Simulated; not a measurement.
Field-gradient calculation of Zr7O16 (charge −3) (part 3 of 3)

Continued. System: Zr7O16 (defect cell, 23 atoms in the cell, total charge −3). Method: DFT, PBE, plane waves, PAW, spin-polarised; cutoff 420 eV, 3×3×3 k-mesh, Methfessel–Paxton smearing of 0.005 eV, collinear spins. The structure derives from an entry of the Crystallography Open Database.

Geometry of the input (Å; fractional positions):
```
-0.8478  5.2023  5.2552
4.3009  0.0000  5.2552
5.1487  5.2023  0.0000
Zr 0.4863  0.7228  0.5534
Zr 0.0534  0.2376  0.4862
Zr 0.5535  0.7375  0.9862
Zr 0.5138  0.2772  0.4465
Zr 0.0138  0.7772  0.9465
Zr 0.4465  0.2625  0.0137
Zr 0.9466  0.7624  0.5137
O  0.3930  0.0861  0.3629
O  0.8931  0.5861  0.8628
O  0.8628  0.1580  0.3930
O  0.3628  0.6579  0.8930
O  0.1069  0.4138  0.1371
O  0.6069  0.9138  0.6371
O  0.6371  0.3421  0.1069
O  0.1371  0.8420  0.6069
O  0.3042  0.0421  0.0273
O  0.8042  0.5421  0.5273
O  0.0273  0.1264  0.8042
O  0.5273  0.6264  0.3042
O  0.1958  0.4579  0.4727
O  0.6958  0.9579  0.9727
O  0.4727  0.3736  0.6958
O  0.9727  0.8736  0.1958
```

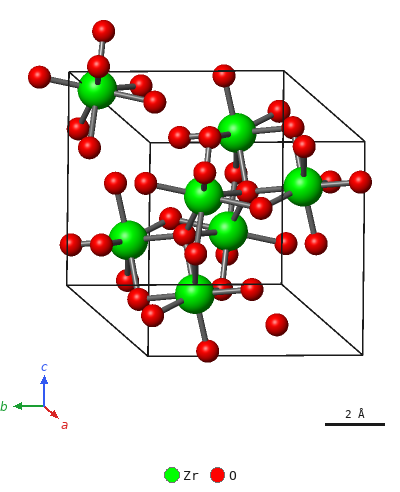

*The structure (ball-and-stick view of the reduced cell, seen at an oblique angle; bonded neighbours outside the cell are drawn too).*

**The program's output, continued**
```
  k-point 0 ↑: bands = ["-39.2405", "-38.8574", "-38.6197", "-38.5270", "-38.5081", "-38.4346", "-38.3746", "-17.7128", "-17.6270", "-17.5826", "-17.3124", "-17.1587", "-17.0395", "-17.0131", "-16.9915", "-16.8831", "-16.8563", "-16.8012", "-16.7246", "-16.7077", "-16.6820", "-16.6577", "-16.5724", "-16.5226", "-16.5000", "-16.4501", "-16.3651", "-16.3492", "-8.9279", "-8.2825", "-8.2239", "-8.1608", "-7.5805", "-7.3805", "-7.2181", "-7.1947", "-7.1250", "-6.8781", "-6.7748", "-6.5474", "-6.2444", "-6.1198", "-5.8770", "-5.7456", "3.7428", "3.8263", "4.1612", "4.3058", "4.3788", "4.4729", "4.7738", "4.9190", "5.1067", "5.1768", "5.3681", "5.5677", "5.6011", "5.8093", "5.8301", "5.9720", "6.0999", "6.1298", "6.1816", "6.2831", "6.4331", "6.5119", "6.5674", "6.6850", "6.8042", "7.0020", "7.0993", "7.1821", "7.2354", "7.3997", "7.4287", "7.5390", "7.6822", "7.7276", "7.7464", "8.0473", "8.1375", "8.2627", "8.3402", "8.5069", "8.5791", "8.7580", "8.7920", "8.8522", "9.0687", "9.1872", "9.2592", "9.3068", "12.7488", "12.8754", "13.1456", "13.2284", "13.4396", "13.5244", "13.7590", "13.8740", "13.9230", "14.0198", "14.1746", "14.2723", "14.3288", "14.5848", "14.6645", "14.9280", "14.9971", "15.0585", "15.0986", "15.4591", "15.6074", "15.7394", "15.8705", "15.9480"]
  k-point 1 ↑: bands = ["-39.2404", "-38.8573", "-38.6195", "-38.5270", "-38.5082", "-38.4347", "-38.3748", "-17.6768", "-17.6166", "-17.5360", "-17.2932", "-17.1201", "-17.0561", "-17.0186", "-16.9783", "-16.8999", "-16.8739", "-16.7801", "-16.7525", "-16.7070", "-16.6841", "-16.6665", "-16.6217", "-16.5675", "-16.5153", "-16.4596", "-16.3819", "-16.3552", "-8.7226", "-8.2775", "-8.1224", "-8.0542", "-7.5452", "-7.4852", "-7.3827", "-7.2141", "-7.1334", "-6.8271", "-6.7126", "-6.5838", "-6.3164", "-6.2062", "-5.9472", "-5.7435", "3.9371", "4.0048", "4.0957", "4.2337", "4.4524", "4.5544", "4.7648", "4.9219", "5.0493", "5.1324", "5.2762", "5.3930", "5.5088", "5.5728", "5.7994", "5.8984", "6.0231", "6.0933", "6.1858", "6.3620", "6.4445", "6.5463", "6.6457", "6.7777", "6.9198", "6.9846", "7.0597", "7.1899", "7.2642", "7.3525", "7.4605", "7.6265", "7.6839", "7.8774", "7.9659", "8.0249", "8.1174", "8.1881", "8.3162", "8.4040", "8.5235", "8.6126", "8.7881", "8.9250", "9.0381", "9.1520", "9.2220", "9.2808", "12.8613", "12.9169", "13.2381", "13.2991", "13.4968", "13.5611", "13.7307", "13.7537", "13.9923", "14.0833", "14.1450", "14.3185", "14.4391", "14.5758", "14.7216", "14.8793", "15.0500", "15.1452", "15.4374", "15.5645", "15.6438", "15.7282", "15.9197", "16.1760"]
  k-point 2 ↑: bands = ["-39.2401", "-38.8576", "-38.6187", "-38.5257", "-38.5090", "-38.4362", "-38.3747", "-17.6174", "-17.5780", "-17.5382", "-17.2343", "-17.1570", "-17.0946", "-17.0098", "-16.9562", "-16.9015", "-16.8771", "-16.8184", "-16.7612", "-16.6979", "-16.6842", "-16.6724", "-16.6269", "-16.5831", "-16.5168", "-16.4661", "-16.4387", "-16.3709", "-8.5989", "-8.1609", "-8.1177", "-8.0111", "-7.5177", "-7.4693", "-7.3680", "-7.3275", "-7.1765", "-6.9352", "-6.7992", "-6.5321", "-6.3293", "-6.1336", "-5.9974", "-5.7961", "3.9384", "4.1511", "4.2318", "4.3398", "4.4394", "4.5959", "4.7164", "4.8727", "5.1248", "5.1927", "5.2880", "5.4547", "5.5697", "5.6477", "5.7473", "5.8597", "5.9524", "6.0397", "6.1843", "6.2545", "6.4340", "6.5557", "6.6445", "6.7383", "6.8074", "7.0017", "7.0896", "7.1781", "7.1986", "7.3392", "7.4465", "7.6281", "7.6468", "7.7748", "7.8435", "7.9558", "8.0658", "8.1955", "8.3072", "8.4042", "8.5749", "8.6348", "8.8025", "8.8947", "9.0072", "9.0900", "9.1886", "9.2899", "12.6971", "12.9685", "13.1598", "13.2527", "13.4301", "13.6094", "13.6941", "13.9045", "13.9629", "14.1262", "14.2693", "14.4079", "14.4705", "14.6004", "14.7761", "14.9648", "15.0547", "15.2802", "15.4627", "15.5652", "15.7790", "15.9237", "15.9960", "16.2950"]
  k-point 13 ↓: bands = ["-39.2410", "-38.8587", "-38.6242", "-38.5297", "-38.5094", "-38.4341", "-38.3840", "-17.6011", "-17.5531", "-17.5204", "-17.2257", "-17.1321", "-17.0902", "-17.0422", "-16.9427", "-16.8908", "-16.8532", "-16.8340", "-16.7901", "-16.7569", "-16.7140", "-16.6606", "-16.6150", "-16.5806", "-16.5687", "-16.4918", "-16.4303", "-16.3738", "-8.4739", "-8.1691", "-7.9806", "-7.8910", "-7.6155", "-7.4346", "-7.3597", "-7.2983", "-7.2276", "-6.8012", "-6.5994", "-6.3767", "-6.2953", "-6.0685", "-5.6736", "-5.4769", "3.9227", "4.1845", "4.2674", "4.3220", "4.4763", "4.6816", "4.7376", "4.9582", "5.1243", "5.1722", "5.2906", "5.4405", "5.5186", "5.6179", "5.7414", "5.8344", "5.9595", "6.1090", "6.2147", "6.4083", "6.4563", "6.6129", "6.7350", "6.8274", "6.8835", "6.9545", "7.0858", "7.2083", "7.3524", "7.4418", "7.5553", "7.6837", "7.6891", "7.8347", "7.9094", "7.9876", "8.1519", "8.2954", "8.5564", "8.5979", "8.7725", "8.8929", "9.0483", "9.1034", "9.2657", "9.3162", "9.4348", "9.6310", "12.6940", "12.9307", "13.2015", "13.3764", "13.4228", "13.5653", "13.8642", "13.9629", "14.0678", "14.1783", "14.2410", "14.3358", "14.4081", "14.6482", "14.8331", "14.8743", "15.0381", "15.1784", "15.4710", "15.5855", "15.7051", "15.9795", "16.1638", "16.4083"]
--- Löwdin populations: 23 sites ---
  site symbol       q [e]    m [muB]
     0     Zr     10.7029    -0.0028
     1     Zr     10.7303    -0.0097
     2     Zr     10.7272    -0.0028
     3     Zr     10.6936    -0.0032
     4     Zr     10.7152    -0.0258
     5     Zr     10.7174    -0.0126
     6     Zr     10.7165    -0.0188
     7      O      6.7308     0.0025
     8      O      6.7208     0.1035
     9      O      6.7221     0.0689
    10      O      6.7285     0.0037
    11      O      6.6851     0.1648
    12      O      6.7305     0.0048
    13      O      6.7088     0.0203
    14      O      6.7317     0.0085
    15      O      6.6779     0.1798
    16      O      6.6818     0.0134
    17      O      6.6580     0.2015
    18      O      6.6802     0.0047
    19      O      6.6961     0.0061
    20      O      6.6868     0.0169
    21      O      6.6906     0.0032
    22      O      6.6079     0.2768
  spilling = 0.004696 (of n_electrons = 183.000000)
```

**File populations.tsv**
```
# site	symbol	l	j	q_up	q_dn
# orbitals = lowdin
# n_electrons = 183.000000
# spilling = 0.004696
0	Zr	0_4S	-	0.976120	0.976117
0	Zr	0_5S	-	0.212567	0.213058
0	Zr	1_4P	-	2.990132	2.990093
0	Zr	2_4D	-	1.171248	1.173601
1	Zr	0_4S	-	0.978630	0.978379
1	Zr	0_5S	-	0.209312	0.210613
1	Zr	1_4P	-	2.990996	2.988822
1	Zr	2_4D	-	1.181360	1.192162
2	Zr	0_4S	-	0.978650	0.978467
2	Zr	0_5S	-	0.209619	0.210629
2	Zr	1_4P	-	2.990408	2.988723
2	Zr	2_4D	-	1.183487	1.187184
3	Zr	0_4S	-	0.977464	0.977450
3	Zr	0_5S	-	0.211058	0.211442
3	Zr	1_4P	-	2.990358	2.990271
3	Zr	2_4D	-	1.166348	1.169228
4	Zr	0_4S	-	0.979452	0.979355
4	Zr	0_5S	-	0.209654	0.211856
4	Zr	1_4P	-	2.990644	2.989826
4	Zr	2_4D	-	1.164918	1.189472
5	Zr	0_4S	-	0.978195	0.978155
5	Zr	0_5S	-	0.210129	0.211200
5	Zr	1_4P	-	2.990537	2.990090
5	Zr	2_4D	-	1.173496	1.185557
6	Zr	0_4S	-	0.978182	0.978105
6	Zr	0_5S	-	0.209893	0.211324
6	Zr	1_4P	-	2.990897	2.989692
6	Zr	2_4D	-	1.169875	1.188567
7	O	0_2S	-	0.860401	0.860424
7	O	1_2P	-	2.506265	2.503738
8	O	0_2S	-	0.896411	0.894695
8	O	1_2P	-	2.515780	2.413953
9	O	0_2S	-	0.887761	0.885829
9	O	1_2P	-	2.507728	2.440742
10	O	0_2S	-	0.861395	0.861497
10	O	1_2P	-	2.504727	2.500906
11	O	0_2S	-	0.887157	0.884798
11	O	1_2P	-	2.537775	2.375371
12	O	0_2S	-	0.860596	0.860391
12	O	1_2P	-	2.507066	2.502426
13	O	0_2S	-	0.888833	0.888728
13	O	1_2P	-	2.475693	2.455506
14	O	0_2S	-	0.860654	0.860757
14	O	1_2P	-	2.509446	2.500876
15	O	0_2S	-	0.906912	0.902331
15	O	1_2P	-	2.521937	2.346761
16	O	0_2S	-	0.857451	0.857347
16	O	1_2P	-	2.490189	2.476856
17	O	0_2S	-	0.905628	0.900723
17	O	1_2P	-	2.524099	2.327519
18	O	0_2S	-	0.856937	0.856897
18	O	1_2P	-	2.485516	2.480882
19	O	0_2S	-	0.858421	0.858499
19	O	1_2P	-	2.492678	2.486460
20	O	0_2S	-	0.857857	0.857665
20	O	1_2P	-	2.493982	2.477284
21	O	0_2S	-	0.857505	0.857494
21	O	1_2P	-	2.489368	2.486220
22	O	0_2S	-	0.893053	0.887702
22	O	1_2P	-	2.549283	2.277854
```

**File rho_z.tsv**
```
# z_ang	rho[e/angstrom^3]	rho_spin[e/angstrom^3]
# format = dft-planar-average/11
# lattice	-0.847761804	5.202300000	5.255158754
# lattice	4.300938196	0.000000000	5.255158754
# lattice	5.148700000	5.202300000	0.000000000
# sites	23
# site	40	5.545826919	5.408831310	6.353486934
# site	40	3.479930375	2.807681310	1.529251198
# site	40	7.780868571	8.009981310	6.784409952
# site	40	3.056049473	4.995768690	4.156830575
# site	40	8.204749473	4.995768690	4.156830575
# site	40	0.821007821	2.394618690	3.725907557
# site	40	5.121946017	7.596918690	8.981066311
# site	8	1.905518843	3.932418570	2.518272075
# site	8	6.206457039	9.134718570	7.773430830
# site	8	1.971538450	6.533568570	5.364466056
# site	8	7.120238450	6.533568570	5.364466056
# site	8	2.395419352	1.269881430	2.736886679
# site	8	6.696357548	6.472181430	7.992045434
# site	8	1.481637941	3.871031430	5.145851452
# site	8	6.630337941	3.871031430	5.145851452
# site	8	0.063739867	1.724562450	1.819861477
# site	8	4.364678063	6.926862450	7.075020231
# site	8	4.661079231	4.325712450	0.807717901
# site	8	3.813317427	4.325712450	6.062876655
# site	8	4.237198329	3.477737550	3.435297278
# site	8	8.538136525	8.680037550	8.690456032
# site	8	4.788558965	6.078887550	4.447440854
# site	8	3.940797161	6.078887550	9.702599608
0.000000	9.063166e-1	4.505097e-3
0.146387	8.671024e-1	5.451243e-3
0.292774	8.075150e-1	5.809699e-3
0.439162	7.396828e-1	5.808455e-3
0.585549	6.721187e-1	6.078546e-3
0.731936	6.104431e-1	6.889148e-3
0.878323	5.592427e-1	8.108602e-3
1.024710	5.164273e-1	9.392672e-3
1.171098	4.739420e-1	1.038622e-2
1.317485	4.282098e-1	1.067715e-2
1.463872	3.841112e-1	9.714965e-3
1.610259	3.505601e-1	7.584407e-3
1.756647	3.343590e-1	5.220987e-3
1.903034	3.377448e-1	3.363047e-3
2.049421	3.618869e-1	2.183915e-3
2.195808	4.072502e-1	1.639290e-3
2.342195	4.701774e-1	1.552283e-3
2.488583	5.437363e-1	1.634533e-3
2.634970	6.209188e-1	1.508885e-3
2.781357	6.983284e-1	1.092671e-3
2.927744	7.763338e-1	8.392261e-4
3.074131	8.535599e-1	9.721672e-4
3.220519	9.269343e-1	1.122848e-3
3.366906	9.936684e-1	1.059097e-3
3.513293	1.044760e0	9.251710e-4
3.659680	1.064834e0	7.932027e-4
3.806067	1.045723e0	6.401080e-4
3.952455	9.952339e-1	5.268149e-4
4.098842	9.288278e-1	4.621346e-4
4.245229	8.556540e-1	3.866783e-4
4.391616	7.783379e-1	3.298853e-4
4.538003	7.002493e-1	3.661235e-4
4.684391	6.237163e-1	4.878008e-4
4.830778	5.486156e-1	6.594518e-4
4.977165	4.774838e-1	9.071201e-4
5.123552	4.165341e-1	1.277706e-3
5.269940	3.725318e-1	1.858724e-3
5.416327	3.494656e-1	2.688386e-3
5.562714	3.477801e-1	3.481148e-3
5.709101	3.677448e-1	4.004945e-3
5.855488	4.090383e-1	4.708447e-3
6.001876	4.672537e-1	5.920946e-3
6.148263	5.353102e-1	6.853096e-3
6.294650	6.069702e-1	6.609252e-3
6.441037	6.791726e-1	5.411290e-3
6.587424	7.499700e-1	4.053982e-3
6.733812	8.138164e-1	3.025183e-3
6.880199	8.648606e-1	2.529036e-3
7.026586	9.007281e-1	2.682351e-3
7.172973	9.169825e-1	3.423318e-3
```

**File v_z.tsv**
```
# z_ang	v_es[eV]	v_tot_up[eV]	v_tot_dn[eV]
# format = dft-planar-average/11
# xc	pbe
# density_cutoff_ev	1680
# datasets	Zr=:simpson_from_first_knot:soft	O=:simpson_from_first_knot:soft
# lattice	-0.847761804	5.202300000	5.255158754
# lattice	4.300938196	0.000000000	5.255158754
# lattice	5.148700000	5.202300000	0.000000000
# sites	23
# site	40	5.545826919	5.408831310	6.353486934
# site	40	3.479930375	2.807681310	1.529251198
# site	40	7.780868571	8.009981310	6.784409952
# site	40	3.056049473	4.995768690	4.156830575
# site	40	8.204749473	4.995768690	4.156830575
# site	40	0.821007821	2.394618690	3.725907557
# site	40	5.121946017	7.596918690	8.981066311
# site	8	1.905518843	3.932418570	2.518272075
# site	8	6.206457039	9.134718570	7.773430830
# site	8	1.971538450	6.533568570	5.364466056
# site	8	7.120238450	6.533568570	5.364466056
# site	8	2.395419352	1.269881430	2.736886679
# site	8	6.696357548	6.472181430	7.992045434
# site	8	1.481637941	3.871031430	5.145851452
# site	8	6.630337941	3.871031430	5.145851452
# site	8	0.063739867	1.724562450	1.819861477
# site	8	4.364678063	6.926862450	7.075020231
# site	8	4.661079231	4.325712450	0.807717901
# site	8	3.813317427	4.325712450	6.062876655
# site	8	4.237198329	3.477737550	3.435297278
# site	8	8.538136525	8.680037550	8.690456032
# site	8	4.788558965	6.078887550	4.447440854
# site	8	3.940797161	6.078887550	9.702599608
0.000000	-1.004113e-1	-1.262102e1	-1.260957e1
0.146387	5.679881e-1	-1.176734e1	-1.175688e1
0.292774	1.584061e0	-1.048732e1	-1.046570e1
0.439162	2.939842e0	-8.771771e0	-8.738229e0
0.585549	4.488134e0	-6.765755e0	-6.725278e0
0.731936	5.881947e0	-4.870429e0	-4.826480e0
0.878323	7.151400e0	-3.106295e0	-3.061401e0
1.024710	8.315804e0	-1.494165e0	-1.447670e0
1.171098	9.286669e0	-1.521546e-1	-1.058923e-1
1.317485	1.019529e1	1.026340e0	1.070149e0
1.463872	1.098752e1	2.004808e0	2.045383e0
1.610259	1.146556e1	2.621046e0	2.657197e0
1.756647	1.161616e1	2.811578e0	2.841790e0
1.903034	1.134632e1	2.475297e0	2.498680e0
2.049421	1.064565e1	1.621017e0	1.638075e0
2.195808	9.584299e0	2.802915e-1	2.880098e-1
2.342195	8.141641e0	-1.551484e0	-1.551025e0
2.488583	6.500637e0	-3.684226e0	-3.684897e0
2.634970	4.762729e0	-6.018151e0	-6.021995e0
2.781357	2.873878e0	-8.551997e0	-8.558845e0
2.927744	9.955616e-1	-1.107370e1	-1.107852e1
3.074131	-8.367852e-1	-1.350448e1	-1.350561e1
3.220519	-2.616416e0	-1.579351e1	-1.579134e1
3.366906	-3.977880e0	-1.752874e1	-1.752401e1
3.513293	-4.778035e0	-1.855150e1	-1.854539e1
3.659680	-5.035194e0	-1.888772e1	-1.888098e1
3.806067	-4.791289e0	-1.857469e1	-1.856811e1
3.952455	-4.007087e0	-1.757642e1	-1.757091e1
4.098842	-2.666038e0	-1.586826e1	-1.586433e1
4.245229	-9.122924e-1	-1.360882e1	-1.360774e1
4.391616	8.881911e-1	-1.121306e1	-1.121469e1
4.538003	2.728833e0	-8.735242e0	-8.738708e0
4.684391	4.574223e0	-6.260818e0	-6.262644e0
4.830778	6.260232e0	-4.000223e0	-3.996359e0
4.977165	7.835154e0	-1.954296e0	-1.948998e0
5.123552	9.190638e0	-2.355628e-1	-2.292044e-1
5.269940	1.013813e1	9.807882e-1	9.926562e-1
5.416327	1.069410e1	1.679962e0	1.694251e0
5.562714	1.078526e1	1.796462e0	1.810033e0
5.709101	1.041644e1	1.342150e0	1.354487e0
5.855488	9.669836e0	3.727525e-1	3.853061e-1
6.001876	8.536995e0	-1.092891e0	-1.075907e0
6.148263	7.214410e0	-2.845482e0	-2.822168e0
6.294650	5.819388e0	-4.767140e0	-4.739747e0
6.441037	4.313688e0	-6.832617e0	-6.804304e0
6.587424	2.874371e0	-8.799169e0	-8.771254e0
6.733812	1.558559e0	-1.055858e1	-1.053234e1
6.880199	3.938765e-1	-1.203967e1	-1.201587e1
7.026586	-2.871982e-1	-1.288601e1	-1.286423e1
7.172973	-4.196088e-1	-1.303636e1	-1.301813e1
```

**Key numbers**

```tsv
quantity	value
outcome	converged
electrons treated	183
free energy	−38363.7362 eV
Fermi energy	9.526 eV
net moment of the cell	1.00 μB
integrated absolute moment	1.13 μB
pressure	−4.96 GPa
field gradient V_zz (10²¹ V/m²)	Zr 5.31, Zr −5.14, Zr 5.93, Zr 5.10, Zr 6.84, Zr 6.60, Zr 5.95, O 1.06 (the first 8 of 23 sites)
largest force (length of the vector)	2.411 eV/Å
hardware	1 thread of AMD EPYC (Zen 3), 192 GiB of memory available, shared host
wall time	6.3 min
peak memory	1.1 GiB
```

**Notes**

Settings noted for this run: scf.occupations.method = "methfessel_paxton", scf.occupations.width = 0.005. Warnings of the run: the field gradients leave out spin–orbit coupling; no lower state was ruled out.
